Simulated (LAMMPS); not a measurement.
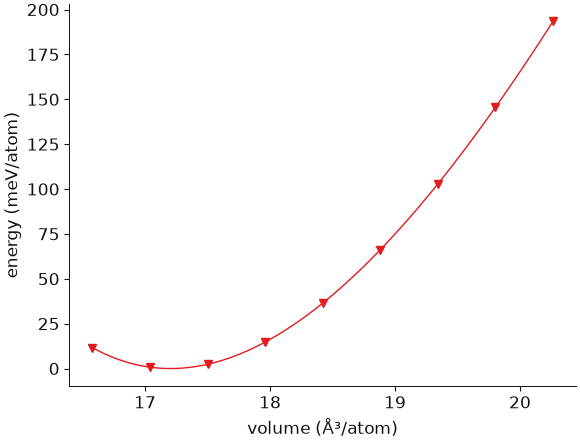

Plotted: energy against volume.

Calculation (LAMMPS 22 Jul 2025 update 4): interatomic potential or force field; energies at scaled volumes of the given cell, shape and fractions fixed unless a setting frees them, counted from the fit's minimum, third-order Birch-Murnaghan fit.

> For which of these solids was it computed?
A. AlNi, Pm-3m (No. 221)
B. Nb₃Sn, Pm-3n (No. 223)
C. Fe, Im-3m (No. 229)

B, Nb₃Sn: energy from 1 meV/atom to 193 meV/atom, V0 17.2 Å³/atom, B0 154 GPa. The others give: AlNi, energy from 0.10 meV/atom to 21.59 meV/atom, V0 11.91 Å³/atom, B0 158 GPa; Fe, energy from 0.53 meV/atom to 50.00 meV/atom, V0 11.64 Å³/atom, B0 180 GPa.

For Nb₃Sn, limits of the calculation: cross terms by mixing rule.

Run times: 3 timed runs behind this took 0.12 to 0.15 s of wall time each, on one thread of Arm Neoverse N1 or Arm Neoverse V2. Launch command: `lmp -in in.lammps -log none -nocite`. The hosts were shared with other jobs.
